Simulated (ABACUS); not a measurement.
## Band-structure run of SnTe

System: SnTe (2 atoms in the cell).
Method: Kohn-Sham DFT of a periodic cell, HLE16, GBRV ultrasoft 1.5 PBE, no spin polarisation (ABACUS 3.10.1).

The structure derives from an entry of the Crystallography Open Database. It belongs to a series of runs on one base structure; here: bands on the converged density.

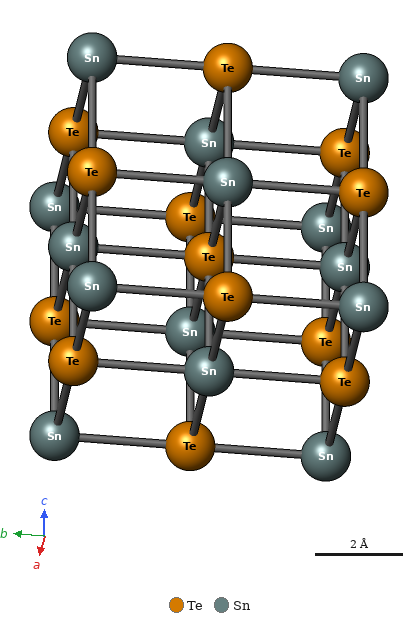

Fig. 1: The structure (ball-and-stick view of the cell 4 times as large as that of the calculation, set on its symmetry axes, seen at an oblique angle).

### Input
```
INPUT_PARAMETERS
suffix              SnTe
calculation         nscf
basis_type          pw
pseudo_dir          ./
symmetry            -1
dft_functional      GGA_XC_HLE16
ecutwfc             40.0
pseudo_rcut         10
nspin               1
nbands              20
ks_solver           dav
smearing_method     fd
smearing_sigma      0.00367493
scf_thr             1e-08
scf_nmax            100
mixing_type         broyden
mixing_beta         0.7
ecutrho             320.0
init_chg            file
pw_diag_thr         1e-07
out_band            1
kpar                4
```

### File STRU
```
ATOMIC_SPECIES
Te 127.6000 te_pbe_v1.uspp.F.UPF
Sn 118.7100 sn_pbe_v1.4.uspp.F.UPF

LATTICE_CONSTANT
1.8897261246

LATTICE_VECTORS
0.0000000000 3.1508500000 3.1508500000
3.1508500000 0.0000000000 3.1508500000
3.1508500000 3.1508500000 0.0000000000

ATOMIC_POSITIONS
Cartesian

Te
0.0
1
3.1508500000 3.1508500000 3.1508500000 1 1 1

Sn
0.0
1
0.0000000000 0.0000000000 0.0000000000 1 1 1
```

### File KPT
```
K_POINTS
12
Line
0.00000000 0.00000000 0.00000000 10 // G
0.50000000 0.00000000 0.50000000 10 // X
0.50000000 0.25000000 0.75000000 10 // W
0.37500000 0.37500000 0.75000000 10 // K
0.00000000 0.00000000 0.00000000 10 // G
0.50000000 0.50000000 0.50000000 10 // L
0.62500000 0.25000000 0.62500000 10 // U
0.50000000 0.25000000 0.75000000 10 // W
0.50000000 0.50000000 0.50000000 10 // L
0.37500000 0.37500000 0.75000000 1 // K
0.62500000 0.25000000 0.62500000 10 // U
0.50000000 0.00000000 0.50000000 1 // X
```

Hardware: 4 threads of Intel Xeon (Sapphire Rapids), 16 GiB of memory available, shared host.

Run as:
```bash
OMP_NUM_THREADS=1 mpirun -np 4 abacus > log
```

### What the program printed
```
ABACUS v3.10.1

               Atomic-orbital Based Ab-initio Computation at UStc

 ------------------------------------------------------------------------------------

 READING GENERAL INFORMATION
                           global_out_dir = OUT.SnTe/
                           global_in_card = INPUT
                               pseudo_dir = ./
                              orbital_dir =
                                    DSIZE = 4
                                    GSIZE = 1

 READING UNITCELL INFORMATION
                                    ntype = 2
                  lattice constant (Bohr) = 1.88973
              lattice constant (Angstrom) = 1

 READING ATOM TYPE 1
                               atom label = Te
                      L=0, number of zeta = 1
                      L=1, number of zeta = 1
                      L=2, number of zeta = 1
             number of atom for this type = 1

 READING ATOM TYPE 2
                               atom label = Sn
                      L=0, number of zeta = 1
                      L=1, number of zeta = 1
                      L=2, number of zeta = 1
             number of atom for this type = 1

                        TOTAL ATOM NUMBER = 2
CARTESIAN COORDINATES ( UNIT =       1.889726124600 Bohr ).
    atom                   x                   y                   z     mag                  vx                  vy                  vz
tauc_Te1            3.1508500000        3.1508500000        3.1508500000  0.0000        0.0000000000        0.0000000000        0.0000000000
tauc_Sn1            0.0000000000        0.0000000000        0.0000000000  0.0000        0.0000000000        0.0000000000        0.0000000000

                          Volume (Bohr^3) = 422.192
                             Volume (A^3) = 62.5623

 Lattice vectors: (Cartesian coordinate: in unit of a_0)
                   +0            +3.15085            +3.15085
             +3.15085                  +0            +3.15085
             +3.15085            +3.15085                  +0
 Reciprocal vectors: (Cartesian coordinate: in unit of 2 pi/a_0)
            -0.158687           +0.158687           +0.158687
            +0.158687           -0.158687           +0.158687
            +0.158687           +0.158687           -0.158687
 The esolver type has been set to : ksdft_pw

                PAO radial cut off (Bohr) = 10

 Read in pseudopotential file is te_pbe_v1.uspp.F.UPF
                     pseudopotential type = US
          exchange-correlation functional = PBE
                 nonlocal core correction = 1
                        valence electrons = 6
                                     lmax = 2
                           number of zeta = 2
                     number of projectors = 5
                           L of projector = 0
                           L of projector = 0
                           L of projector = 1
                           L of projector = 1
                           L of projector = 2
 XC functional updated to : GGA_XC_HLE16
          exchange-correlation functional = GGA_XC_HLE16
                PAO radial cut off (Bohr) = 10

 Read in pseudopotential file is sn_pbe_v1.4.uspp.F.UPF
                     pseudopotential type = US
          exchange-correlation functional = PBE
                 nonlocal core correction = 1
                        valence electrons = 14
                                     lmax = 2
                           number of zeta = 3
                     number of projectors = 6
                           L of projector = 0
                           L of projector = 0
                           L of projector = 1
                           L of projector = 1
                           L of projector = 2
                           L of projector = 2
 XC functional updated to : GGA_XC_HLE16
          exchange-correlation functional = GGA_XC_HLE16
     initial pseudo atomic orbital number = 13

 SETUP THE ELECTRONS NUMBER
            electron number of element Te = 6
      total electron number of element Te = 6
            electron number of element Sn = 14
      total electron number of element Sn = 14
            AUTOSET number of electrons:  = 20
                           occupied bands = 10
                                   NBANDS = 20
                                   NLOCAL = 18

%%%%%%%%%%%%%%%%%%%%%%%%%%%%%%%%%%%%%%%%%%%%%%%%%%%%%%%%%%%%%%%%%%%%%%%%%%%%%%%%%%%%%%%%%%%%%%%%%%%%%%%%%%
 Warning: the number of valence electrons in pseudopotential > 4 for Sn: [Kr] 4d10 5s2 5p2
 Pseudopotentials with additional electrons can yield (more) accurate outcomes, but may be less efficient.
 If you're confident that your chosen pseudopotential is appropriate, you can safely ignore this warning.
%%%%%%%%%%%%%%%%%%%%%%%%%%%%%%%%%%%%%%%%%%%%%%%%%%%%%%%%%%%%%%%%%%%%%%%%%%%%%%%%%%%%%%%%%%%%%%%%%%%%%%%%%%

 SETUP THE PLANE WAVE BASIS
 energy cutoff for charge/potential (unit:Ry) = 160
            fft grid for charge/potential = [ 36, 36, 36 ]
                        fft grid division = [ 1, 1, 1 ]
        big fft grid for charge/potential = [ 48, 48, 48 ]
                                     nbxx = 110592
                                     nrxx = 46656

 SETUP PLANE WAVES FOR CHARGE/POTENTIAL
                    number of plane waves = 14331
                         number of sticks = 769

 PARALLEL PW FOR CHARGE/POTENTIAL
     PROC   COLUMNS(POT)             PW
        1            769          14331
 --------------- sum -------------------
        1            769          14331
                            number of |g| = 193
                                  max |g| = 14.3787
                                  min |g| = 0

 energy cutoff for dense charge/potential (unit:Ry) = 320
      fft grid for dense charge/potential = [ 48, 48, 48 ]
                                     nrxx = 110592

 SETUP PLANE WAVES FOR dense CHARGE/POTENTIAL
                    number of plane waves = 40821
                         number of sticks = 1555

 PARALLEL PW FOR dense CHARGE/POTENTIAL
     PROC   COLUMNS(POT)             PW
        1           1555          40821
 --------------- sum -------------------
        1           1555          40821
                            number of |g| = 385
                                  max |g| = 28.8834
                                  min |g| = 0

----------- Double Check Mixing Parameters Begin ------------
mixing_type: broyden
mixing_beta: 0.7
mixing_gg0: 1
mixing_gg0_min: 0.1
mixing_ndim: 8
----------- Double Check Mixing Parameters End ------------

 SETUP K-POINTS
                                    nspin = 1
                                   nkstot = 102
K-POINTS DIRECT COORDINATES
 KPOINTS    DIRECT_X    DIRECT_Y    DIRECT_Z  WEIGHT
       1  0.00000000  0.00000000  0.00000000  1.0000
       2  0.05000000  0.00000000  0.05000000  1.0000
       3  0.10000000  0.00000000  0.10000000  1.0000
       4  0.15000000  0.00000000  0.15000000  1.0000
       5  0.20000000  0.00000000  0.20000000  1.0000
       6  0.25000000  0.00000000  0.25000000  1.0000
       7  0.30000000  0.00000000  0.30000000  1.0000
       8  0.35000000  0.00000000  0.35000000  1.0000
       9  0.40000000  0.00000000  0.40000000  1.0000
      10  0.45000000  0.00000000  0.45000000  1.0000
      11  0.50000000  0.00000000  0.50000000  1.0000
      12  0.50000000  0.02500000  0.52500000  1.0000
      13  0.50000000  0.05000000  0.55000000  1.0000
      14  0.50000000  0.07500000  0.57500000  1.0000
      15  0.50000000  0.10000000  0.60000000  1.0000
      16  0.50000000  0.12500000  0.62500000  1.0000
      17  0.50000000  0.15000000  0.65000000  1.0000
      18  0.50000000  0.17500000  0.67500000  1.0000
      19  0.50000000  0.20000000  0.70000000  1.0000
      20  0.50000000  0.22500000  0.72500000  1.0000
      21  0.50000000  0.25000000  0.75000000  1.0000
      22  0.48750000  0.26250000  0.75000000  1.0000
      23  0.47500000  0.27500000  0.75000000  1.0000
      24  0.46250000  0.28750000  0.75000000  1.0000
      25  0.45000000  0.30000000  0.75000000  1.0000
      26  0.43750000  0.31250000  0.75000000  1.0000
      27  0.42500000  0.32500000  0.75000000  1.0000
      28  0.41250000  0.33750000  0.75000000  1.0000
      29  0.40000000  0.35000000  0.75000000  1.0000
      30  0.38750000  0.36250000  0.75000000  1.0000
[... 72 further k points ...]

           k-point number in this process = 26
       minimum distributed K point number = 25

[... K-POINTS CARTESIAN COORDINATES: 26 rows ...]

[... K-POINTS DIRECT COORDINATES: 26 rows ...]

 SETUP PLANE WAVES FOR WAVE FUNCTIONS
     energy cutoff for wavefunc (unit:Ry) = 40
              fft grid for wave functions = [ 36, 36, 36 ]
                    number of plane waves = 2397
                         number of sticks = 241

 PARALLEL PW FOR WAVE FUNCTIONS
     PROC   COLUMNS(POT)             PW
        1            241           2397
 --------------- sum -------------------
        1            241           2397

 SETUP NONLOCAL PSEUDOPOTENTIALS IN PLANE WAVE BASIS
 Te non-local projectors:
 projector 1 L=0
 projector 2 L=0
 projector 3 L=1
 projector 4 L=1
 projector 5 L=2
 Sn non-local projectors:
 projector 1 L=0
 projector 2 L=0
 projector 3 L=1
 projector 4 L=1
 projector 5 L=2
 projector 6 L=2
      TOTAL NUMBER OF NONLOCAL PROJECTORS = 31

 Init Non-Local PseudoPotential table :
 Init Non-Local-Pseudopotential done.

                                     npwx = 1824

 Make real space PAO into reciprocal space.
       max mesh points in Pseudopotential = 771
     dq(describe PAO in reciprocal space) = 0.01
                                    max q = 763

 number of pseudo atomic orbitals for Te is 2
WARNING: norm of atomic wavefunction # 2 of atomic type Te is 0.999973, renormalized

 number of pseudo atomic orbitals for Sn is 3
WARNING: norm of atomic wavefunction # 3 of atomic type Sn is 0.999978, renormalized

 -------------------------------------------
 NONSELF-CONSISTENT
 -------------------------------------------
                                 init_chg = file
 try to read charge from file
 Read in the charge density: OUT.SnTe//SnTe-CHARGE-DENSITY.restart

 PW ALGORITHM --------------- ION=   1  ELEC=   1--------------------------------
 k(1/102) Iter steps (avg)=11 threshold=1e-07
 k(2/102) Iter steps (avg)=11 threshold=1e-07
 k(3/102) Iter steps (avg)=12 threshold=1e-07
 k(4/102) Iter steps (avg)=13 threshold=1e-07
 k(5/102) Iter steps (avg)=15 threshold=1e-07
 k(6/102) Iter steps (avg)=20 threshold=1e-07
 k(7/102) Iter steps (avg)=26 threshold=1e-07
 k(8/102) Iter steps (avg)=24 threshold=1e-07
 k(9/102) Iter steps (avg)=25 threshold=1e-07
 k(10/102) Iter steps (avg)=27 threshold=1e-07
 k(11/102) Iter steps (avg)=35 threshold=1e-07
 k(12/102) Iter steps (avg)=19 threshold=1e-07
 k(13/102) Iter steps (avg)=19 threshold=1e-07
 k(14/102) Iter steps (avg)=18 threshold=1e-07
 k(15/102) Iter steps (avg)=19 threshold=1e-07
 k(16/102) Iter steps (avg)=23 threshold=1e-07
 k(17/102) Iter steps (avg)=39 threshold=1e-07
 k(18/102) Iter steps (avg)=20 threshold=1e-07
 k(19/102) Iter steps (avg)=24 threshold=1e-07
 k(20/102) Iter steps (avg)=18 threshold=1e-07
 k(21/102) Iter steps (avg)=21 threshold=1e-07
 k(22/102) Iter steps (avg)=19 threshold=1e-07
 k(23/102) Iter steps (avg)=20 threshold=1e-07
 k(24/102) Iter steps (avg)=25 threshold=1e-07
 k(25/102) Iter steps (avg)=21 threshold=1e-07
 k(26/102) Iter steps (avg)=27 threshold=1e-07
[... levels at 26 k points of this process ...]

 Density error is 0.00000000000
                          Error Threshold = 1.00000000000e-07
----------------------------------------------------------
     Energy           Rydberg                 eV
----------------------------------------------------------
 E_KohnSham     -199.9291980523      -2720.1762900820
 E_KS(sigma->0) -199.9291831218      -2720.1760869418
 E_Harris       -199.9291980523      -2720.1762900820
 E_band         -13.7168894903       -186.6278559041
 E_one_elec     -72.8893766047       -991.7108454919
 E_Hartree      50.0114694275        680.4409495663
 E_xc           -72.3559195026       -984.4527892650
 E_Ewald        -104.6953415114      -1424.4531986110
 E_entropy(-TS) -0.0000298610        -0.0004062804
 E_descf        0.0000000000         0.0000000000
 E_exx          0.0000000000         0.0000000000
 E_Fermi        0.4713888493         6.4135743235
----------------------------------------------------------

 charge density convergence is achieved
 final etot is -2720.1762901 eV
 EFERMI = 6.4135743235 eV

 STATE ENERGY(eV) AND OCCUPATIONS    NSPIN == 1
 1/26 kpoint (Cartesian) = 0.0000 0.0000 0.0000 (1807 pws)
       1       -19.2971      0.0196078
       2       -19.2971      0.0196078
       3       -19.2971      0.0196078
       4       -19.2892      0.0196078
       5       -19.2892      0.0196078
       6       -6.72419      0.0196078
       7        1.13235      0.0196078
       8        3.98253      0.0196078
       9        3.98253      0.0196078
      10        3.98253      0.0196078
      11        9.71035    4.53893e-31
      12        9.71035    4.53892e-31
      13        9.71035    4.53892e-31
      14        11.5628    3.68824e-47
      15        11.5628    3.68824e-47
      16        11.5628    3.68823e-47
      17        13.2453    8.97495e-62
      18        13.2453    8.97493e-62
      19        15.0539    1.75322e-77
      20        15.2594    2.87532e-79

 2/26 kpoint (Cartesian) = 0.0000 0.015869 0.0000 (1820 pws)
       1       -19.2972      0.0196078
       2       -19.2970      0.0196078
       3       -19.2970      0.0196078
       4       -19.2893      0.0196078
       5       -19.2891      0.0196078
       6       -6.69841      0.0196078
       7       0.987548      0.0196078
       8        3.93751      0.0196078
       9        3.93751      0.0196078
      10        4.19230      0.0196078
      11        9.24809    4.70079e-27
      12        9.71238    4.35842e-31
      13        9.71238    4.35841e-31
      14        11.4504    3.49536e-46
      15        11.7089    1.98606e-48
      16        11.7089    1.98606e-48
      17        13.2755    4.90617e-62
      18        13.6428    3.16318e-65
      19        15.2398    4.25557e-79
      20        15.4510    6.23226e-81

 3/26 kpoint (Cartesian) = 0.0000 0.031737 0.0000 (1824 pws)
       1       -19.2973      0.0196078
       2       -19.2966      0.0196078
       3       -19.2966      0.0196078
       4       -19.2898      0.0196078
       5       -19.2889      0.0196078
       6       -6.62212      0.0196078
       7       0.652771      0.0196078
       8        3.81126      0.0196078
       9        3.81126      0.0196078
      10        4.69589      0.0196078
      11        8.31102    6.47759e-19
      12        9.73780    2.62152e-31
      13        9.73780    2.62151e-31
      14        11.1706    9.40414e-44
      15        12.1176    5.59584e-52
      16        12.1176    5.59583e-52
      17        13.3656    8.08526e-63
      18        14.2656    1.23230e-70
      19        15.7399    1.92691e-83
      20        16.1692    3.59635e-87

 4/26 kpoint (Cartesian) = 0.0000 0.047606 0.0000 (1808 pws)
       1       -19.2975      0.0196078
       2       -19.2960      0.0196078
       3       -19.2960      0.0196078
       4       -19.2905      0.0196078
       5       -19.2887      0.0196078
       6       -6.49868      0.0196078
       7       0.270855      0.0196078
       8        3.62628      0.0196078
       9        3.62628      0.0196078
      10        5.19044      0.0196078
      11        7.46753    1.37374e-11
      12        9.81567    5.52363e-32
      13        9.81567    5.52362e-32
      14        10.8214    1.01424e-40
      15        12.7330    2.52643e-57
      16        12.7330    2.52643e-57
      17        13.5143    4.13635e-64
      18        14.6823    2.96031e-74
      19        16.4561        0.00000
      20        17.4264        0.00000

 5/26 kpoint (Cartesian) = 0.0000 0.063475 0.0000 (1808 pws)
       1       -19.2977      0.0196078
       2       -19.2953      0.0196078
       3       -19.2953      0.0196078
       4       -19.2914      0.0196078
       5       -19.2883      0.0196078
       6       -6.33432      0.0196078
       7     -0.0803766      0.0196078
       8        3.41029      0.0196078
       9        3.41029      0.0196078
      10        5.04388      0.0196078
      11        7.40757    4.55670e-11
      12        9.95635    3.31332e-33
      13        9.95635    3.31332e-33
      14        10.4683    1.18509e-37
      15        13.5086    4.63199e-64
      16        13.5086    4.63199e-64
      17        13.7184    6.97117e-66
      18        15.0187    3.54328e-77
      19        17.3225        0.00000
      20        18.9244        0.00000

 6/26 kpoint (Cartesian) = 0.0000 0.079344 0.0000 (1812 pws)
       1       -19.2980      0.0196078
       2       -19.2944      0.0196078
       3       -19.2944      0.0196078
       4       -19.2926      0.0196078
       5       -19.2880      0.0196078
       6       -6.13913      0.0196078
       7      -0.363460      0.0196078
       8        3.18933      0.0196078
       9        3.18933      0.0196078
      10        4.24283      0.0196078
      11        8.15283    1.53279e-17
      12        10.1449    7.62306e-35
      13        10.1529    6.49786e-35
      14        10.1529    6.49785e-35
      15        13.9728    4.30161e-68
      16        14.4111    6.71749e-72
      17        14.4111    6.71748e-72
      18        15.3737    2.92489e-80
      19        18.3043        0.00000
      20        20.3357        0.00000

[... levels at 20 further k points ...]

 --------------------------------------------
 !FINAL_ETOT_IS -2720.176290081999 eV
 --------------------------------------------

 Output bands in file: OUT.SnTe/BANDS_1.dat
```

### Key numbers

```json
{"quantity": "outcome", "value": "converged"}
{"quantity": "space group (tolerance 0.01 Å)", "value": "Fm-3m (225)"}
{"quantity": "electrons treated", "value": "20"}
{"quantity": "Fermi energy of the self-consistent step", "value": "6.421 eV"}
{"quantity": "gap on the band path", "value": "0.44 eV"}
{"quantity": "wall time", "value": "8.7 s (CPU time 34 s)"}
{"quantity": "peak memory", "value": "0.84 GiB"}
```
